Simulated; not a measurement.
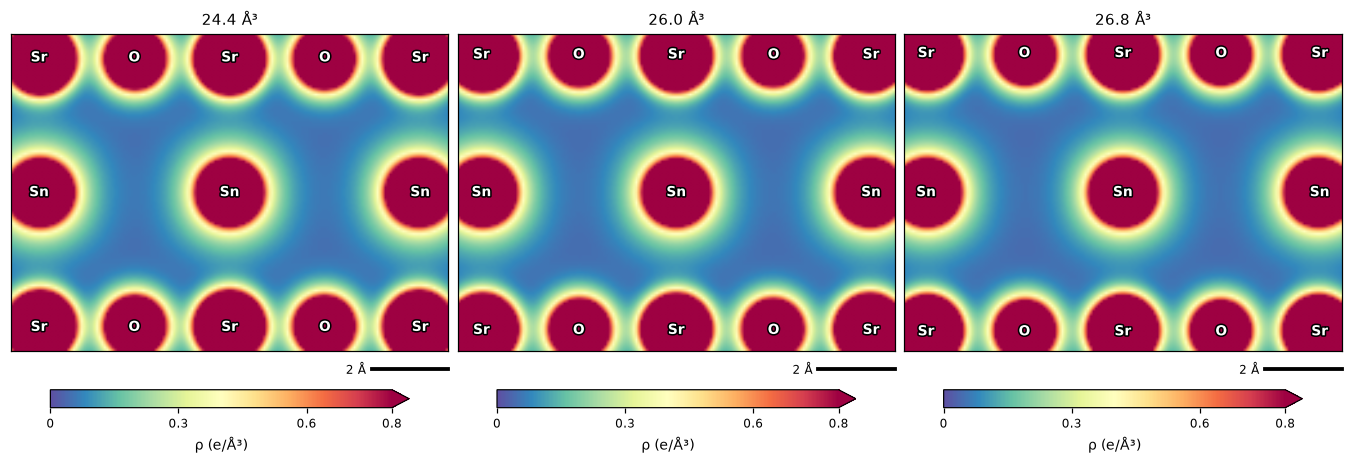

Sr3SnO. The valence electron density of cells scaled evenly to different volumes (given per atom above each panel), on the (110) plane of each (indices in the axes of the cell below), at one length scale and on one colour scale.

Method: DFT PBE, scalar-relativistic, plane waves, PAW.

The largest cell:

```xyz
5
Lattice="5.3407 0.0000 0.0000 0.0000 5.3407 0.0000 0.0000 0.0000 5.3407" Properties=species:S:1:pos:R:3 pbc="T T T"
Sr    0.0000    2.6704    2.6704
Sr    2.6704    0.0000    2.6704
Sr    2.6704    2.6704    0.0000
Sn    0.0000    0.0000    0.0000
O     2.6704    2.6704    2.6704
```

| volume (Å³/atom) | Sr–O contact in the plane (Å) | ρ at its midpoint (e/Å³) | pressure (GPa) | 
| --- | --- | --- | --- |
| 24.37 | 2.479 | 0.286 | 7.4 | 
| 25.20 | 2.507 | ? | ? | 
| 26.04 | 2.534 | 0.252 | 3.1 | 
| 26.84 | 2.560 | 0.238 | 1.5 | 
| 30.47 | 2.670 | 0.191 | −3.4 | 

Question: What values belong in the row with question marks?

Answer: Over the known rows ln ρ falls by 2.10 per Å of Sr–O distance (a least-squares line), which gives 0.268 e/Å³ at 2.507 Å; the calculation gives 0.267 e/Å³. For the pressure, a straight line in volume between the neighbouring rows gives 5.3 GPa; the calculation gives 5.1.

Run times: 5 timed runs behind this (PBE single point; inputs of 5 atoms) took 5.3 to 6.2 s of wall time each (median 5.4 s), on 2 threads of Arm Neoverse V1. Launch command: `dft run input.yaml --threads 2 --pin off --max-ram 5120MiB --backend cpu --events-out ev --progress --plain --runs-dir out`. The hosts were shared with other jobs. The program was a development build.
